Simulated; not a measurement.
**Run report: Ag, geometry relaxation (part 1 of 3)**

- system: Ag (slab, 27 atoms in the cell)
- method: DFT PBE, scalar-relativistic, plane waves, PAW, no spin polarisation

The structure derives from an entry of the Crystallography Open Database. The input holds or restrains some coordinates. It belongs to a series of runs on one base structure; here: stripe over 3 of 6 cells, two steps.

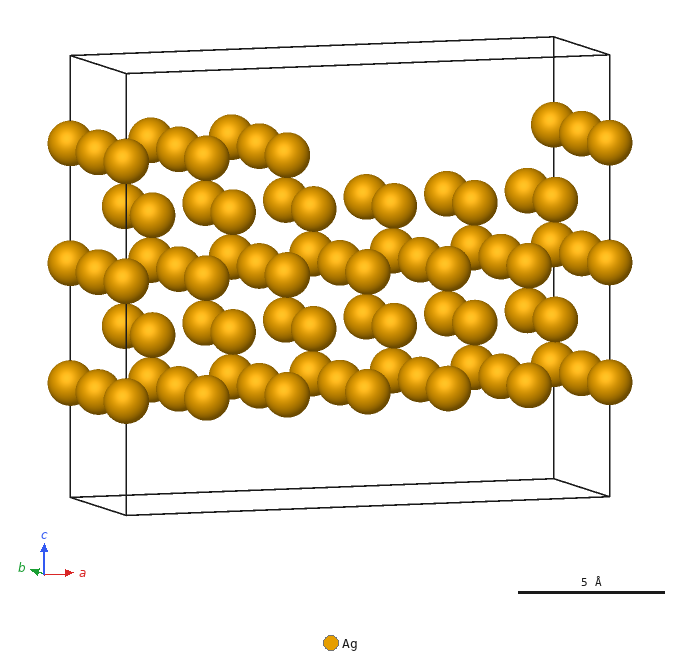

**Figure 1.** The input geometry (spheres-only view of the 1 × 2 repeat of the cell, with the vacuum cut short, seen slightly off an axis). An atom can appear more than once, as a periodic image.

## Input
```yaml
crystal:
  lattice:
    - [17.5949889939, 0.0, 0.0]
    - [0.0, 2.9324981657, 0.0]
    - [0.0, 0.0, 20.294357355]
  atoms:
    - { symbol: Ag, position: [0.0, 0.0, 0.0739121705] }
    - { symbol: Ag, position: [0.0833333333, 0.5, 0.1760878295] }
    - { symbol: Ag, position: [0.1666666667, 0.0, 0.0739121705] }
    - { symbol: Ag, position: [0.25, 0.5, 0.1760878295] }
    - { symbol: Ag, position: [0.3333333333, 0.0, 0.0739121705] }
    - { symbol: Ag, position: [0.4166666667, 0.5, 0.1760878295] }
    - { symbol: Ag, position: [0.5, 0.0, 0.0739121705] }
    - { symbol: Ag, position: [0.5833333333, 0.5, 0.1760878295] }
    - { symbol: Ag, position: [0.6666666667, 0.0, 0.0739121705] }
    - { symbol: Ag, position: [0.75, 0.5, 0.1760878295] }
    - { symbol: Ag, position: [0.8333333333, 0.0, 0.0739121705] }
    - { symbol: Ag, position: [0.9166666667, 0.5, 0.1760878295] }
    - { symbol: Ag, position: [0.0, 0.0, 0.2782634886] }
    - { symbol: Ag, position: [0.0833333333, 0.5, 0.3804391477] }
    - { symbol: Ag, position: [0.1666666667, 0.0, 0.2782634886] }
    - { symbol: Ag, position: [0.25, 0.5, 0.3804391477] }
    - { symbol: Ag, position: [0.3333333333, 0.0, 0.2782634886] }
    - { symbol: Ag, position: [0.4166666667, 0.5, 0.3804391477] }
    - { symbol: Ag, position: [0.5, 0.0, 0.2782634886] }
    - { symbol: Ag, position: [0.5833333333, 0.5, 0.3804391477] }
    - { symbol: Ag, position: [0.6666666667, 0.0, 0.2782634886] }
    - { symbol: Ag, position: [0.75, 0.5, 0.3804391477] }
    - { symbol: Ag, position: [0.8333333333, 0.0, 0.2782634886] }
    - { symbol: Ag, position: [0.9166666667, 0.5, 0.3804391477] }
    - { symbol: Ag, position: [0.0, 0.0, 0.4826148068] }
    - { symbol: Ag, position: [0.1666666667, 0.0, 0.4826148068] }
    - { symbol: Ag, position: [0.3333333333, 0.0, 0.4826148068] }
basis:
  ecutwfc: 420
kpoints:
  mp_grid: { grid: [2, 12, 1] }
hamiltonian:
  xc: pbe
scf:
  occupations: { method: gaussian, width: 0.1 }
output:
  forces: true
  eigenvalues: true
  populations: true
  write_density: true
  write_potential: true
  elf: true
  volumetric_format: npy
relax:
  adjacent_minimum: "off"
  f_tol: 0.02
  max_steps: 45
  constraints: [{ sites: [0, 1, 2, 3, 4, 5, 6, 7, 8, 9, 10, 11] }]
efield:
  axis: 3
  dipole_correction: true
  ramp_width: 0.04
```

Hardware: 4 threads of Arm Neoverse V1, 24 GiB of memory available, shared host.

Launched with:
```bash
dft run input.yaml --threads 4 --pin off --max-ram 11264MiB --backend cpu --events-out ev --progress --plain --runs-dir out
```

## Output
```
Engine: dft, aarch64-unknown-linux-gnu
Pseudopotentials: kind: paw
Pseudopotential: Ag, paw, valence charge 19, recommended cutoff 420 eV (normal), Ag.paw
Functional definition: PBE
  parameter kappa = 0.804
  parameter beta = 0.06672455060314922
  exchange = pbe_x(kappa = kappa, mu = beta*pi^2/3)
  correlation = pbe_c(beta = beta)
Crystal: 27 atoms, lattice volume = 1047.133 Å³
Basis set: ecut = 420 eV, 20293 PW (Γ), exchange–correlation on 240×40×288 points (8 copies of the dense FFT grid, shifted against one another)
Bands: 308, of which v1, the nominal top of the filled ones, is band 257 counted from 1 (256 counted from 0)
Symmetry: 4 space group operations
Space group: Pmm2 (ITA 25), of the structure as read, at distance tolerance 1.0e-4 Å
k-points: 14 of 24
Non-local potential: Ag, projectors of the file, l = 0: 3, l = 1: 2, l = 2: 2, l = 3: 1
PAW form: soft (Blöchl's): semilocal exchange-correlation on the pseudo side does not see the compensation charge
PAW one-centre angular grid: Ag, 590 points (default); XC on 64 Gauss nodes
Initial density: superposition of atomic densities (neutral atoms: chi_scale 0, normalization atom), corrected by the library's trained network
Initial wavefunctions: pseudopotential atomic-orbital guess
Functional: x = pbe(κ = 0.804, μ = 0.2195149727645171), c = pbe(β = 0.06672455060314922)
SCF iter   1: F=—  HF=-204939.303710 eV  |F-HF|=—  |Δ(HF+E_count)|=         —  Δρ=1.13e-3  dr2=6.58e-2  ethr=1.77e-3  p=-0.001 e·Å  D=-2.33e-4 V/Å  ΔV_dip=0.00 eV  dr2_dipole=1.73e-3  V_vac-E_F(+/−)=4.14/4.13 eV  ⟨swp⟩=6.3  Hψ=16555  notcnv=0  defer=232
efield: sawtooth ramp at fractional position 0.7583 (placed from the atoms, in the widest stretch of the axis that holds none; the zero of the levels goes with the place), width 0.0400; the density the first Hamiltonian is built on has a dipole p = -0.001 e·Å; the dipole correction subtracts the counter field D = -2.33e-4 V/Å, which shifts the + side's vacuum level by +0.00 eV against the − side's; the planar-averaged density in the ramp window peaks in size at 5.6e-5 e/Å³
preconditioner: auto → LDOS  [metal: Δε(μ)=0.027 eV  Ē_g=8.848 eV  σ=0.100 eV  W_gap=0.15  n_scr=240 (ndim 8)  ℏωp=19.8 eV  f_vac=0.492  D(μ)=9.16/eV (n_scr^D=46)  β→1.0]
SCF iter   2: F=—  HF=-204939.321949 eV  |F-HF|=—  |Δ(HF+E_count)|=   1.82e-2  Δρ=9.66e-4  dr2=9.92e-3  ethr=1.28e-5  p=0.006 e·Å  D=1.10e-3 V/Å  ΔV_dip=-0.02 eV  dr2_dipole=7.69e-5  V_vac-E_F(+/−)=4.16/4.19 eV  ⟨swp⟩=2.2  Hψ=8576  notcnv=0  defer=388
SCF iter   3: F=—  HF=-204939.320395 eV  |F-HF|=—  |Δ(HF+E_count)|=   1.55e-3  Δρ=6.73e-4  dr2=5.17e-3  ethr=1.93e-6  p=0.006 e·Å  D=9.76e-4 V/Å  ΔV_dip=-0.02 eV  dr2_dipole=1.20e-5  V_vac-E_F(+/−)=4.17/4.19 eV  ⟨swp⟩=2.0  Hψ=7154  notcnv=0  defer=388
SCF iter   4: F=—  HF=-204939.319355 eV  |F-HF|=—  |Δ(HF+E_count)|=   1.04e-3  Δρ=2.13e-4  dr2=7.49e-4  ethr=1.01e-6  p=0.006 e·Å  D=1.04e-3 V/Å  ΔV_dip=-0.02 eV  dr2_dipole=3.66e-6  V_vac-E_F(+/−)=4.17/4.19 eV  ⟨swp⟩=2.0  Hψ=5692  notcnv=0  defer=388
SCF iter   5: F=—  HF=-204939.319223 eV  |F-HF|=—  |Δ(HF+E_count)|=   1.31e-4  Δρ=5.78e-5  dr2=5.04e-5  ethr=1.46e-7  p=0.007 e·Å  D=1.15e-3 V/Å  ΔV_dip=-0.02 eV  dr2_dipole=1.59e-8  V_vac-E_F(+/−)=4.17/4.20 eV  ⟨swp⟩=2.0  Hψ=5798  notcnv=0  defer=388
SCF iter   6: F=-204939.319214 eV  HF=-204939.319216 eV  |F-HF|=1.84e-6  |Δ(HF+E_count)|=   7.47e-6  Δρ=1.31e-5  dr2=3.09e-6  ethr=1.95e-9  p=0.007 e·Å  D=1.17e-3 V/Å  ΔV_dip=-0.02 eV  dr2_dipole=6.40e-11  V_vac-E_F(+/−)=4.17/4.20 eV  ⟨swp⟩=20.2  Hψ=44203  notcnv=0
WARN: efield: at this solve's end the planar-averaged density reaches 1.17e-5 e/Å³ inside the ramp window [0.7090, 0.8475] (bound 1e-5 e/Å³); the window's nearer edge stands 4.59 Å from this solve's nearest atom along the axis. Its work functions, free energy, forces, stress, dipole, levels and responses can be off, and this figure does not tell by how much. A short vacuum, a low `basis.ecutwfc` or `basis.ecutrho_ratio` and negative occupations (`scf.occupations.method`) can put density there. See the manual's quickstart, § The vacuum guard
SCF 1 converged in 6 iterations: F = -204939.319214 eV  dr2 = 3.09e-6
  greatest PAW one-centre occupation: 1.000 electrons in one spin orbital (limit 2), on the Ag atom at site 14 (counted from 0), in its partial waves of l = 0
relax step   1: F+E_penalty+E_count = -204939.31921413 eV  Δ(F+E_penalty+E_count) = +0.000e0 eV  max|allowed force component| = 2.795e-1 eV/Å  Δτ_max = 0.0000 Å  (6 SCF iters, dr2 threshold 1.00e-5 eV, accepted)
Initial density: handed on by an earlier stage of this run
Initial wavefunctions: those handed on with the density
iter 1 solved again at ethr=1.33e-5 eV; its pass at ethr=3.10e-3 eV (dr2=6.83e-2 eV) is discarded
SCF iter   1: F=—  HF=-204939.386928 eV  |F-HF|=—  |Δ(HF+E_count)|=         —  Δρ=1.99e-3  dr2=4.83e-2  ethr=1.33e-5  p=0.007 e·Å  D=1.18e-3 V/Å  ΔV_dip=-0.02 eV  dr2_dipole=1.79e-3  V_vac-E_F(+/−)=4.16/4.19 eV  ⟨swp⟩=2.0  Hψ=14176  notcnv=0  defer=583
efield: sawtooth ramp at fractional position 0.7563 (placed anew in the vacuum of the place that an earlier solve handed on: the zero of the levels moves with the ramp), width 0.0400; the density the first Hamiltonian is built on has a dipole p = 0.007 e·Å; the dipole correction subtracts the counter field D = 1.18e-3 V/Å, which shifts the + side's vacuum level by -0.02 eV against the − side's; the planar-averaged density in the ramp window peaks in size at 7.9e-6 e/Å³
preconditioner: auto → LDOS  [metal: Δε(μ)=0.018 eV  Ē_g=8.870 eV  σ=0.100 eV  W_gap=0.10  n_scr=240 (ndim 8)  ℏωp=19.8 eV  f_vac=0.496  D(μ)=9.56/eV (n_scr^D=46)  β→1.0]
SCF iter   2: F=—  HF=-204939.389012 eV  |F-HF|=—  |Δ(HF+E_count)|=   2.08e-3  Δρ=2.23e-3  dr2=5.34e-2  ethr=9.42e-6  p=-0.003 e·Å  D=-5.68e-4 V/Å  ΔV_dip=0.01 eV  dr2_dipole=1.94e-3  V_vac-E_F(+/−)=4.20/4.19 eV  ⟨swp⟩=2.1  Hψ=7131  notcnv=0  defer=583
SCF iter   3: F=—  HF=-204939.374396 eV  |F-HF|=—  |Δ(HF+E_count)|=   1.46e-2  Δρ=4.28e-4  dr2=2.72e-3  ethr=9.42e-6  p=0.005 e·Å  D=8.81e-4 V/Å  ΔV_dip=-0.02 eV  dr2_dipole=4.68e-4  V_vac-E_F(+/−)=4.17/4.19 eV  ⟨swp⟩=2.0  Hψ=6960  notcnv=0  defer=583
SCF iter   4: F=—  HF=-204939.373502 eV  |F-HF|=—  |Δ(HF+E_count)|=   8.93e-4  Δρ=1.59e-4  dr2=2.93e-4  ethr=5.30e-7  p=0.005 e·Å  D=9.13e-4 V/Å  ΔV_dip=-0.02 eV  dr2_dipole=5.71e-5  V_vac-E_F(+/−)=4.17/4.19 eV  ⟨swp⟩=2.0  Hψ=7089  notcnv=0  defer=583
SCF iter   5: F=—  HF=-204939.373460 eV  |F-HF|=—  |Δ(HF+E_count)|=   4.22e-5  Δρ=2.49e-5  dr2=2.76e-5  ethr=5.71e-8  p=0.006 e·Å  D=9.92e-4 V/Å  ΔV_dip=-0.02 eV  dr2_dipole=1.37e-5  V_vac-E_F(+/−)=4.17/4.19 eV  ⟨swp⟩=2.0  Hψ=7091  notcnv=0  defer=583
iter 6 did not close the SCF: its close was put off until two iterations running show no level that it waits for move by more than its bar (scf_convergence_deferred on its scf_iter line)
SCF iter   6: F=-204939.373459 eV  HF=-204939.373463 eV  |F-HF|=3.63e-6  |Δ(HF+E_count)|=   2.33e-6  Δρ=1.56e-5  dr2=4.19e-6  ethr=9.52e-10  p=0.006 e·Å  D=1.06e-3 V/Å  ΔV_dip=-0.02 eV  dr2_dipole=7.67e-7  V_vac-E_F(+/−)=4.17/4.19 eV  ⟨swp⟩=19.0  Hψ=36725  notcnv=0
SCF iter   7: F=-204939.373462 eV  HF=-204939.373462 eV  |F-HF|=2.83e-8  |Δ(HF+E_count)|=   3.30e-7  Δρ=4.10e-6  dr2=2.01e-7  ethr=8.17e-10  p=0.006 e·Å  D=1.07e-3 V/Å  ΔV_dip=-0.02 eV  dr2_dipole=7.03e-8  V_vac-E_F(+/−)=4.17/4.19 eV  ⟨swp⟩=10.2  Hψ=32321  notcnv=0
SCF 2 converged in 7 iterations: F = -204939.373462 eV  dr2 = 2.01e-7
relax step   2: F+E_penalty+E_count = -204939.37346220 eV  Δ(F+E_penalty+E_count) = -5.425e-2 eV  max|allowed force component| = 6.423e-2 eV/Å  Δτ_max = 0.1403 Å  (7 SCF iters, dr2 threshold 4.88e-6 eV, accepted)
SCF iter   1: F=—  HF=-204939.376774 eV  |F-HF|=—  |Δ(HF+E_count)|=         —  Δρ=3.44e-4  dr2=1.33e-3  ethr=2.96e-6  p=0.006 e·Å  D=1.07e-3 V/Å  ΔV_dip=-0.02 eV  dr2_dipole=1.14e-4  V_vac-E_F(+/−)=4.17/4.19 eV  ⟨swp⟩=3.0  Hψ=8814  notcnv=0  defer=595
efield: sawtooth ramp at fractional position 0.7563 (handed on by an earlier solve), width 0.0400; the density the first Hamiltonian is built on has a dipole p = 0.006 e·Å; the dipole correction subtracts the counter field D = 1.07e-3 V/Å, which shifts the + side's vacuum level by -0.02 eV against the − side's; the planar-averaged density in the ramp window peaks in size at 7.9e-6 e/Å³
preconditioner: auto → LDOS  [metal: Δε(μ)=0.021 eV  Ē_g=8.869 eV  σ=0.100 eV  W_gap=0.12  n_scr=240 (ndim 8)  ℏωp=19.8 eV  f_vac=0.496  D(μ)=9.40/eV (n_scr^D=46)  β→1.0]
SCF iter   2: F=—  HF=-204939.376760 eV  |F-HF|=—  |Δ(HF+E_count)|=   1.35e-5  Δρ=3.05e-4  dr2=1.37e-3  ethr=2.58e-7  p=0.007 e·Å  D=1.14e-3 V/Å  ΔV_dip=-0.02 eV  dr2_dipole=1.17e-4  V_vac-E_F(+/−)=4.17/4.19 eV  ⟨swp⟩=2.1  Hψ=8300  notcnv=0  defer=594
SCF iter   3: F=—  HF=-204939.376443 eV  |F-HF|=—  |Δ(HF+E_count)|=   3.18e-4  Δρ=8.42e-5  dr2=9.52e-5  ethr=2.58e-7  p=0.005 e·Å  D=9.09e-4 V/Å  ΔV_dip=-0.02 eV  dr2_dipole=1.68e-5  V_vac-E_F(+/−)=4.17/4.19 eV  ⟨swp⟩=2.0  Hψ=7034  notcnv=0  defer=594
SCF iter   4: F=—  HF=-204939.375866 eV  |F-HF|=—  |Δ(HF+E_count)|=   5.77e-4  Δρ=7.41e-5  dr2=4.87e-5  ethr=1.86e-8  p=0.005 e·Å  D=9.08e-4 V/Å  ΔV_dip=-0.02 eV  dr2_dipole=1.17e-6  V_vac-E_F(+/−)=4.17/4.19 eV  ⟨swp⟩=2.1  Hψ=7124  notcnv=0  defer=594
SCF iter   5: F=—  HF=-204939.375854 eV  |F-HF|=—  |Δ(HF+E_count)|=   1.14e-5  Δρ=2.44e-5  dr2=5.94e-6  ethr=9.49e-9  p=0.005 e·Å  D=8.76e-4 V/Å  ΔV_dip=-0.02 eV  dr2_dipole=3.40e-7  V_vac-E_F(+/−)=4.17/4.19 eV  ⟨swp⟩=2.0  Hψ=6948  notcnv=0  defer=594
SCF iter   6: F=—  HF=-204939.375853 eV  |F-HF|=—  |Δ(HF+E_count)|=   1.39e-6  Δρ=9.38e-6  dr2=8.37e-7  ethr=1.16e-9  p=0.005 e·Å  D=8.54e-4 V/Å  ΔV_dip=-0.02 eV  dr2_dipole=2.22e-8  V_vac-E_F(+/−)=4.18/4.19 eV  ⟨swp⟩=2.0  Hψ=6982  notcnv=0  defer=594
SCF iter   7: F=-204939.375853 eV  HF=-204939.375853 eV  |F-HF|=3.86e-8  |Δ(HF+E_count)|=   2.35e-7  Δρ=2.08e-6  dr2=4.76e-8  ethr=1.95e-11  p=0.005 e·Å  D=8.49e-4 V/Å  ΔV_dip=-0.02 eV  dr2_dipole=1.58e-9  V_vac-E_F(+/−)=4.18/4.19 eV  ⟨swp⟩=15.1  Hψ=34410  notcnv=0
SCF 3 converged in 7 iterations: F = -204939.375853 eV  dr2 = 4.76e-8
relax step   3: F+E_penalty+E_count = -204939.37585283 eV  Δ(F+E_penalty+E_count) = -2.391e-3 eV  max|allowed force component| = 1.136e-2 eV/Å  Δτ_max = 0.0208 Å  (7 SCF iters, accepted)
```

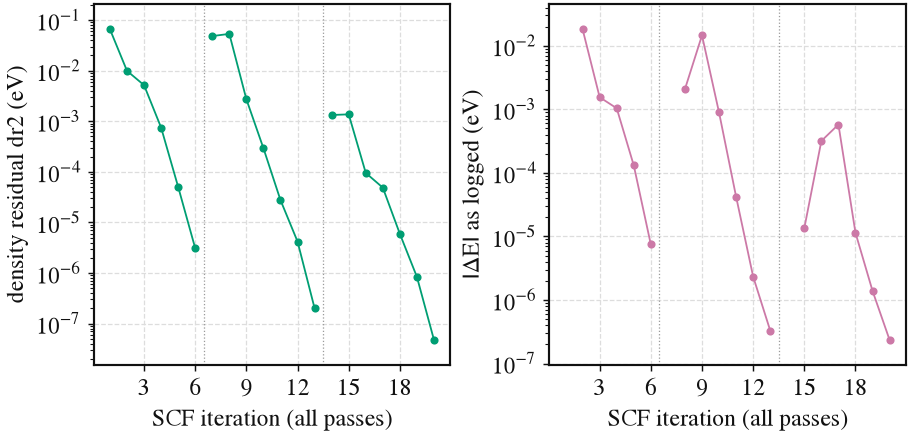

**Figure 2.** Convergence of the self-consistent field: density residual dr2 and size of the energy change against the SCF iteration. The dotted lines part the SCF passes of the relaxation: geometry steps, rejected trials and re-solves on a re-selected basis. The passes take 6, 7 and 7 iterations.

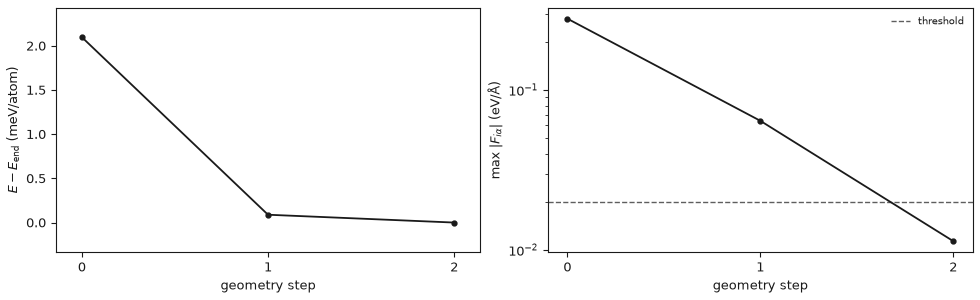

**Figure 3.** Progress of the restrained relaxation, step by step (the first geometry is step 0 here and step 1 in the log).

Cost: the PBE relaxation behind this (27 atoms in its input) took 12 min (wall time) on 4 threads of Arm Neoverse V1. The machine was shared with other jobs. The program was a development build.
